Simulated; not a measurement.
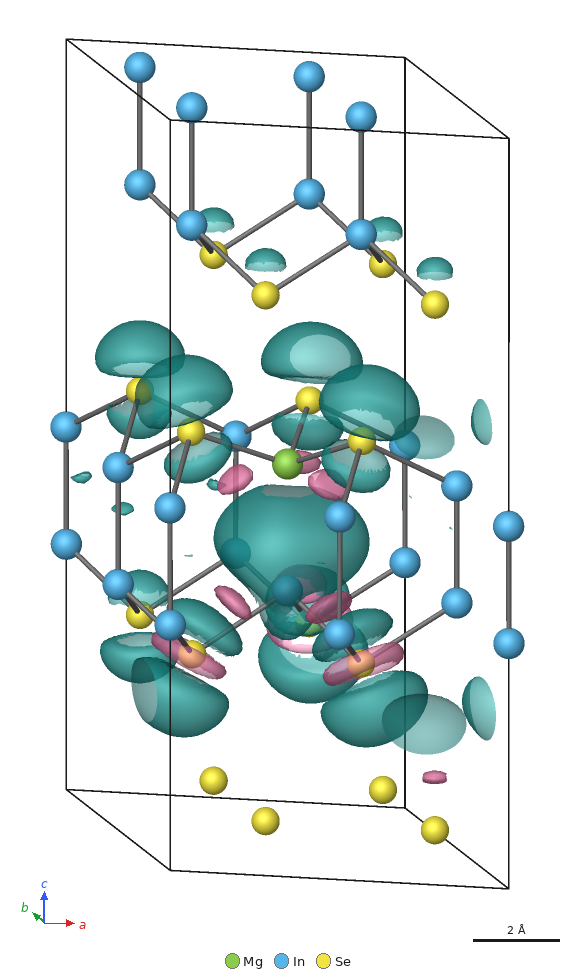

Figure. Mg on an indium site in InSe (32-site supercell, charge −1 at the neutral defect's positions). Change of density from the neutral defect, for each electron added, positive where density is gained: teal surfaces at +0.003 and pink ones at −0.003 1/Å³, in the supercell (defect at the centre) seen at an oblique angle (the regions close to the nuclei are left out). Cores are masked to 0.9 Å (Mg), 0.9 Å (In) and 0.8 Å (Se).

Host space group P-6m2; k mesh 3×3×1, Gaussian smearing of 0.05 eV; spin-polarised; the charge is compensated by a uniform background, with no correction for the cell's size. The host cell comes from a database of computed structures, not from a measurement. Periodic copies of the defect are only 8.1 Å apart, so its states may overlap. The defect started at one place with small seeded moments; other sites and spin states weren't tried.

Theory: DFT PBE, scalar-relativistic, plane waves, PAW.

Core electrons are frozen (PAW), so the fields are smoothed inside the atomic spheres.

Where does the charge come from or go?

Answer. The map is the change of the whole density, so it holds the host's screening as well as the carrier: about 40 % of it stands above the even share that like atoms far from the site hold, and about 20 % lies on the four atoms within 2.6 Å of the site, out of 32. The largest shares are on one In atom 3.1 Å from the site (15 %), three Se atoms 5.0 Å from the site (20 % together) and three Se atoms 2.5 Å from the site (20 % together).
Shares are sums over atomic cells sized by the Bader volumes.
The moment goes from 1.0 to 0.0 μB.
The moment changes by about one μB, so the electron added is of one spin; this alone doesn't say whether it belongs to the defect or to a host band.

Run times: 6.2 min (charged defect), 28 s (perfect supercell) and 6 min (neutral defect), on 4 threads of Arm Neoverse V1 (shared host).
